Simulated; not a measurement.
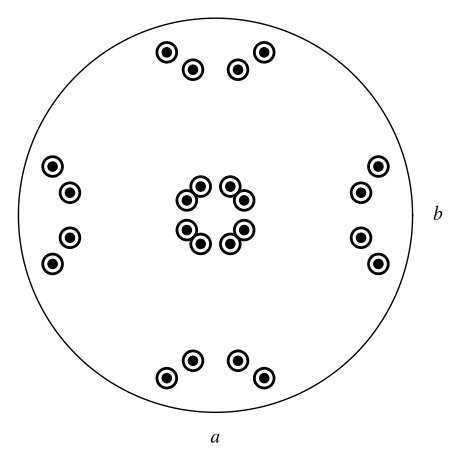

Stereographic projection: filled dots lie in the upper hemisphere, open rings in the lower. The c axis points at the viewer. The poles are all faces of one general form. Computed from the symmetry operations of a computed or model structure of composition V.

### Name the crystal class.

m-3m (Oh), order 48, cubic system: three fourfold axes, four threefold axes, six twofold axes, nine mirror planes, an inversion centre.

### Can such a crystal be piezoelectric, pyroelectric or chiral?

It is centrosymmetric, so neither piezoelectric nor pyroelectric; it is not chiral.

Cost: a run of the PBE cell relaxation behind this needed 12 s (wall time) on one thread of Arm Neoverse V1. The host was shared, and the program was a development build.
